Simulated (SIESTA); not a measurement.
## Energy of HfO$_{2}$ along an even scaling of the cell

System: HfO$_{2}$ (P4₂/nmc, 6 atoms in the cell).
Method: Kohn-Sham DFT of a periodic cell, PBE, PseudoDojo 0.4 standard, converted to PSML, no spin polarisation (SIESTA 5.4.2).

The 7 runs differ only in the geometry, by an even scaling of the cell at fixed fractional positions. The structure derives from a Materials Project entry.

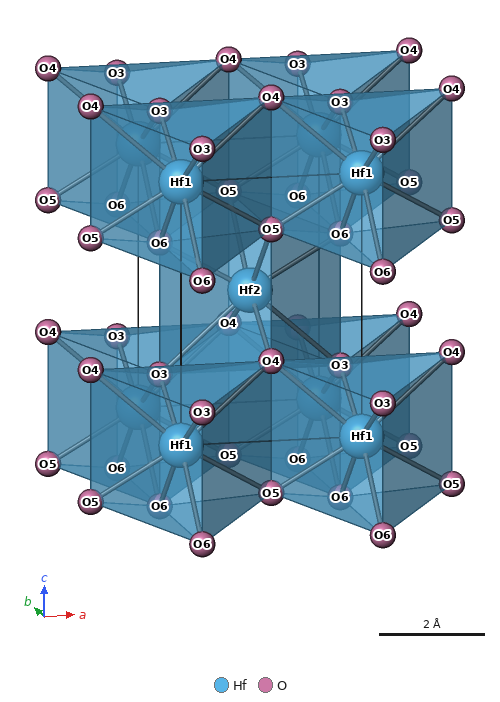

Figure 1. The structure of run 4 (polyhedral view of the cell of the calculation, seen slightly off an axis; polyhedra are completed across the faces of the cell; atoms are numbered from 1 in the order of the input). An atom can appear more than once, as a periodic image.

### Input of run 4
```
SystemName                      HfO2
SystemLabel                     HfO2
NumberOfSpecies                 2
NumberOfAtoms                   6
%block ChemicalSpeciesLabel
  1  72 Hf
  2   8 O
%endblock ChemicalSpeciesLabel

LatticeConstant                 1.0 Ang
%block LatticeVectors
     3.5580193300     0.0000000000     0.0000000000
     0.0000000000     3.5580193300     0.0000000000
     0.0000000000     0.0000000000     5.1718612100
%endblock LatticeVectors
AtomicCoordinatesFormat         Fractional
%block AtomicCoordinatesAndAtomicSpecies
     0.0000000000     0.0000000000     0.0000000000  1  Hf
     0.5000000000     0.5000000000     0.5000000000  1  Hf
     0.0000000000     0.5000000000     0.1972078800  2  O
     0.5000000000     0.0000000000     0.3027921200  2  O
     0.5000000000     0.0000000000     0.8027921200  2  O
     0.0000000000     0.5000000000     0.6972078800  2  O
%endblock AtomicCoordinatesAndAtomicSpecies

%block kgrid.MonkhorstPack
    8   0   0  0.0
    0   8   0  0.0
    0   0   5  0.0
%endblock kgrid.MonkhorstPack
XC.Functional                   GGA
XC.Authors                      PBE
PAO.BasisSize                   DZP
PAO.EnergyShift                 0.003 Ry
Mesh.Cutoff                     800 Ry
OccupationFunction              FD
ElectronicTemperature           0.05 eV
MaxSCFIterations                120
SCF.MustConverge                false
SCF.Mixer.Method                Pulay
SCF.Mixer.Weight                0.25
SCF.Mixer.History               8
SCF.DM.Tolerance                5.0e-05
SCF.H.Tolerance                 1.0e-03 eV
WriteForces                     true
Charge.Mulliken                 end
Charge.Hirshfeld                end
Charge.Voronoi                  end
SaveRho                         true
SaveElectrostaticPotential      true
%block PAO.Basis
  Hf 5
  n=5 0 2
    3.241 0.000
  n=6 0 2
    8.163 0.000
  n=5 1 2
    3.929 0.000
  n=6 1 1
    8.163
  n=5 2 2
    7.906 0.000
%endblock PAO.Basis
```

Command:
```bash
siesta HfO2.fdf > HfO2.out 2>&1
```

Lattice vectors (Å) and fractional positions of run 4:
```
   3.558019    0.000000    0.000000
   0.000000    3.558019    0.000000
   0.000000    0.000000    5.171861
Hf  0.000000  0.000000  0.000000
Hf  0.500000  0.500000  0.500000
O   0.000000  0.500000  0.197208
O   0.500000  0.000000  0.302792
O   0.500000  0.000000  0.802792
O   0.000000  0.500000  0.697208
```

Run 6 has the same physical settings and fractional positions; its lattice vectors (Å) are:
```
   3.604841    0.000000    0.000000
   0.000000    3.604841    0.000000
   0.000000    0.000000    5.239920
```

### Results, with one run withheld

| run | volume per atom (Å³) | free energy per atom, from the lowest run given (meV) | pressure (GPa) | gap on the mesh (eV) |
| --- | --- | --- | --- | --- |
| 1 | 10.257 | 110.83 | 32.65 | 4.80 |
| 2 | 10.476 | 71.48 | 25.29 | 4.73 |
| 3 | 10.694 | 41.59 | 18.73 | 4.66 |
| 4 | 10.912 | 20.25 | 12.70 | 4.60 |
| 5 | 11.130 | 6.74 | 7.29 | 4.53 |
| 6 | 11.349 | ? | ? | ? |
| 7 | 11.567 | 0.00 | −2.06 | 4.39 |

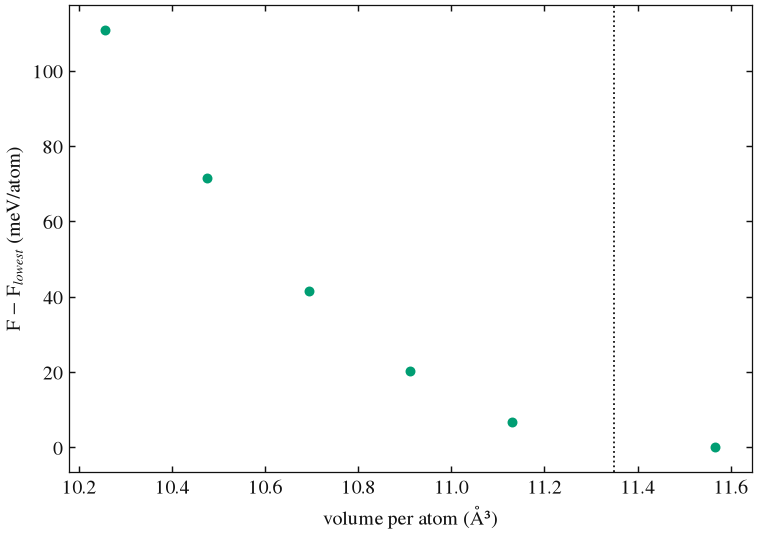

Figure 2. Free energy per atom of the runs given; the dotted line marks run 6.

What should run 6 give?

A cubic polynomial in V^(−2/3) (the Birch–Murnaghan form), fitted to the 6 runs given, misses them by at most 0.04 meV per atom. With x = V^(−2/3) − 0.20435 Å⁻², it reads F = 27.805 + 7459.4 x + 4.8758e+05 x² − 71073 x³ (meV per atom). At run 6 it gives 0.13 meV per atom, and the run itself gives 0.18. The slope of the fit gives a pressure −dF/dV of 2.37 GPa there, and the run prints 2.41 GPa. The fit has its minimum at 11.462 Å³ per atom, where V d²F/dV² gives 235 GPa. Cell shape and fractional positions are held, so this is the stiffness under even scaling; the relaxed bulk modulus wasn't computed. The gap on the mesh goes, without turning, from 4.80 eV in run 1 to 4.39 eV in run 7; run 6 has 4.46 eV. These are gaps of this functional on this mesh, which can miss the band edges; they aren't the measured gap.

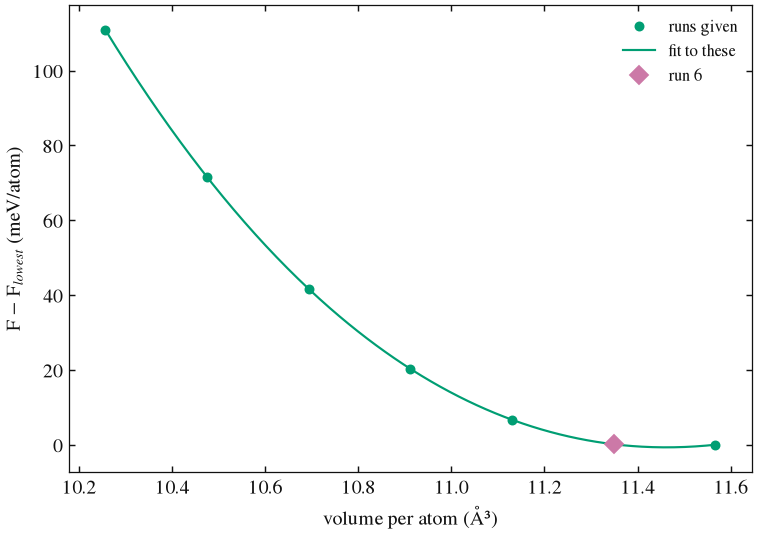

Figure 3. The fit and the withheld run.

### Some lines of the output (run 6)
```
[...]
outcell: Cell volume (Ang**3)        :     68.0921
stepf: Fermi-Dirac step function
siesta: Etot    =     -4865.000733
siesta: FreeEng =     -4865.000733
        iscf     Eharris(eV)        E_KS(eV)     FreeEng(eV)     dDmax    Ef(eV) dHmax(eV)
siesta: E_KS(eV) =            -4880.2806
siesta: E_KS - E_eggbox =     -4880.2806
siesta: Etot    =     -4880.280559
siesta: FreeEng =     -4880.280559
siesta:         Fermi =      -4.326226
siesta: Cell volume =         68.092112 Ang**3
    Orbital volume contribution        =           4.256928 eV
```

Notes: Points of doubt noted for this run: mulliken charges mean little with such far-reaching orbitals. Spin–orbit coupling is left out, which matters for Hf. With a small basis of atomic orbitals these values can differ much from converged plane-wave results.

Timing: 7 timed runs behind this (PBE single point; inputs of 6 atoms) took 2.1 to 2.4 min of wall time each (median 2.1 min), on one thread of Arm Neoverse V1. The hosts were shared, so the times are rough.
